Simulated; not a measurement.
System: TiCo₂, space group Fd-3m (No. 227).

The given structure:
```
Ti Co
1.0
     0.00000    3.35200    3.35200
     3.35200    0.00000    3.35200
     3.35200    3.35200    0.00000
Ti Co
2 4
Direct
  0.50000 0.50000 0.50000
  0.75000 0.75000 0.75000
  0.12500 0.12500 0.12500
  0.62500 0.12500 0.12500
  0.12500 0.12500 0.62500
  0.12500 0.62500 0.12500
```

Calculation: fixed-spin-moment curve at fixed atoms: the total collinear moment of the cell is held, energies count from the lowest point of the curve; plane-wave DFT of a periodic cell. Level: r2SCAN, collinear spin.

- cell charge: 0 e
- exact exchange fraction: 0
- potentials: PAW default
- wave cutoff: 500 eV
- k mesh: 10x10x10
- occupation rule: Gaussian
- occupation width: 0.1 eV

Predict the energy above the lowest against held cell moment. The held cell moment takes the values 0, 2, 4, 6 μB.

The energy above the lowest is 126 meV/atom at held cell moment 0 μB and 44 meV/atom at 6 μB; the lowest computed point is at held cell moment 4 μB (0 meV/atom), and no other minimum shows.

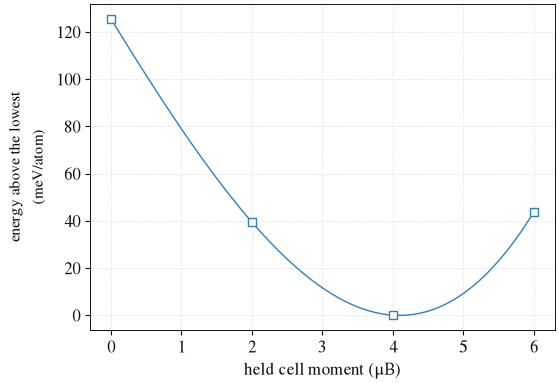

Caveats: one run started without moments; not tested for a lower state.

Time and hardware: 4 timed runs behind this (r2SCAN single point; inputs of 6 atoms) needed 51 s to 3.9 min of wall time each, on one thread of Intel Xeon at 2.5 GHz (Skylake/Cascade Lake). Launch command: `dft run input.yaml --threads 1 --pin off --max-ram 2560MiB --backend cpu --events-out ev --progress --plain --runs-dir out`. The hosts were shared with other jobs. The program was a development build.
